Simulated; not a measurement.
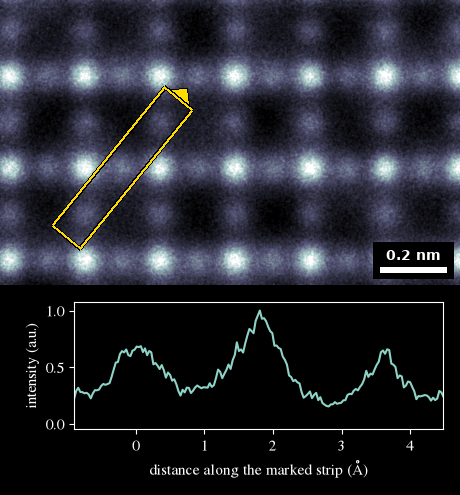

iDPC-like image of BaTiO3 (Pm-3m, No. 221) along [211]. Simulated as the projected potential of neutral atoms (B = 0.5 Å²) blurred by a 0.53 Å probe, the thin-sample limit of integrated differential phase contrast. Shot noise and the speckle of an amorphous layer were added. Atomic positions: the end point of a relaxation (final pressure about 5 GPa) with DFT, PAW plane waves, r2scan.

```
Ba Ti O
1.0
     3.95939    0.00000    0.00000
     0.00000    3.95939    0.00000
     0.00000    0.00000    3.95939
Ba Ti O
1 1 3
Direct
  0.00000 0.00000 0.00000
  0.50000 0.50000 0.50000
  0.50000 0.50000 0.00000
  0.50000 0.00000 0.50000
  0.00000 0.50000 0.50000
```

The curve is the intensity along the marked strip, in the direction of its arrowhead, with zero distance at the first column. Brightness is counted from the darkest point of the image.

### Assign the peaks of the line profile.

```json
{"position (Å)": "0.0", "atoms per repeat along the beam": "2 O", "height (% of the highest)": "75"}
{"position (Å)": "1.8", "atoms per repeat along the beam": "1 Ti", "height (% of the highest)": "100"}
{"position (Å)": "3.6", "atoms per repeat along the beam": "2 O", "height (% of the highest)": "75"}
```

Run time: the run behind this (10 atoms in its input) took 1.7 min on 2 threads of Arm Neoverse V1, with a peak memory of 0.81 GiB. The command was `dft run input.yaml --threads 2 --pin off --max-ram 4096MiB --backend cpu --events-out ev --progress --plain --runs-dir out`. The host was shared, so the time is rough. The program was a development build.
